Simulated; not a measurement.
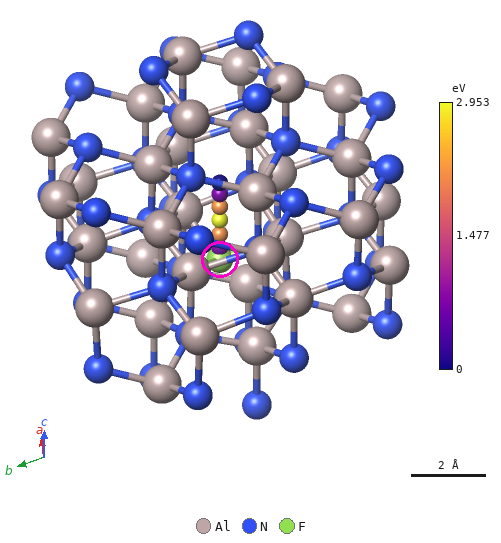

A nudged-elastic-band calculation for a defect cell of composition Al16N16F (cell charge −1) (33 atoms in the cell). Images are numbered from 0 (start) to 6 (end). The start is drawn whole; smaller spheres mark the moving atoms (F) in the later images, joined by lines and coloured by the energy of the image relative to the start. The picture is a ball-and-stick view of the atoms within 5.5 Å of the middle of the path, seen from a free direction. The moving atom is ringed, with any periodic copies. Bonds to atoms that aren't drawn are left out.

The calculation used DFT PBE, scalar-relativistic, plane waves, PAW. Settings: plane-wave cutoff 420 eV; k-point mesh 2 × 2 × 2; Gaussian smearing 0.02 eV; 5 movable images; climbing image.

Q: Describe the path and its energy.

A: The F atom travels furthest, 2.51 Å from end to end, along +c, on a straight line. At the highest image its nearest neighbour (Al) is 1.86 Å away, against 1.88 Å at the start, and the surrounding atoms stand up to 0.16 Å off the mean of their end positions. The barrier is about 2.95 eV in both directions, with image 3 at the top; the ends have the same energy. The band converged in 6 iterations. The largest component of the band force went from 6.4 to 0.0077 eV/Å. The climbing image converged on the top of the path. Its curvatures weren't checked.

Limits of the set-up: the periodic images lie only 6.3 Å apart, so the values are limited by the cell's size; the cell is charged, on a uniform background, and energies carry no finite-size correction.

The run took 3 min on 4 threads of Arm Neoverse V2, with other jobs on the host, peak memory 2.1 GiB.
